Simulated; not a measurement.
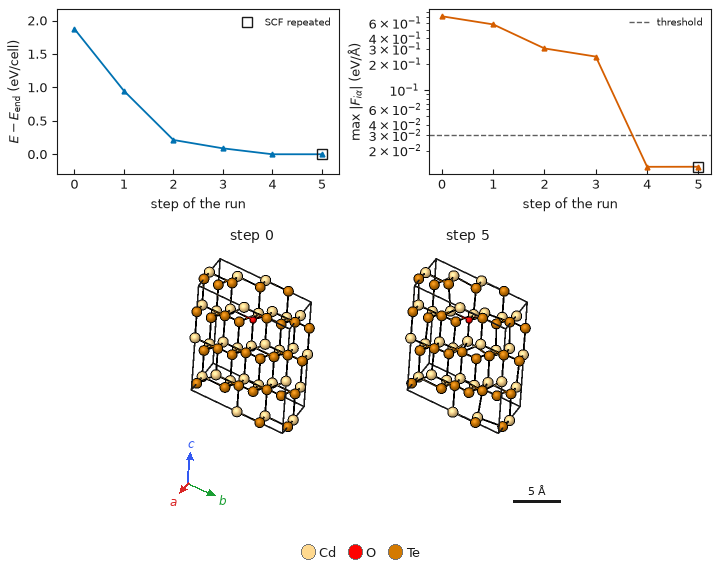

First and last geometry of a relaxation of a defect cell of composition Cd₁₆Te₁₅O, with the history of the run. Style: ball-and-stick. Shown: the cell of the calculation (origin shifted), slightly off an axis.

All numbers below come from DFT PBEsol, scalar-relativistic, plane waves, PAW. (plane-wave cutoff 420 eV; k-point mesh 2 × 2 × 2; occupations gaussian; smearing width 0.02 eV; mesh shifted by (0.5, 0.5, 0.5); no spin polarisation; atoms relaxed in a fixed cell; force threshold 0.03 eV/Å; at most 40 steps)

> Read the history and describe the run.

It converged. Over 4 accepted moves (5 points after the start) the energy falls by 1.877 eV per cell of the calculation. The largest force component goes from 0.72 to 0.013 eV/Å. 1 step only repeated the SCF at the same geometry. The largest moves, 0.52 Å, are those of Cd atoms. Largest moves by element: Cd 0.52 Å, Te 0.13 Å. O stays in place. The cell stays as it was. Some distances before and after: Cd–O 2.811 → 2.291 Å, Cd–Te 2.811 → 2.900 Å, Cd–Te 2.811 → 2.860 Å, Cd–Te 2.811 → 2.825 Å. Among the angles between lasting bonds that change: Te–Cd–Te 109.5° → 99.9°, Cd–Te–Cd 109.5° → 119.0°, Te–Cd–Te 109.5° → 104.9°.

Time and hardware: the PBEsol relaxation behind this (32 atoms in its input) needed 1.9 min of wall time on 8 threads of Arm Neoverse V2, with a peak memory of 3.5 GiB. Command: `dft run input.yaml --threads 8 --pin off --max-ram 16384MiB --backend cpu --events-out ev --progress --plain --runs-dir out`. The host was shared, and the program was a development build.
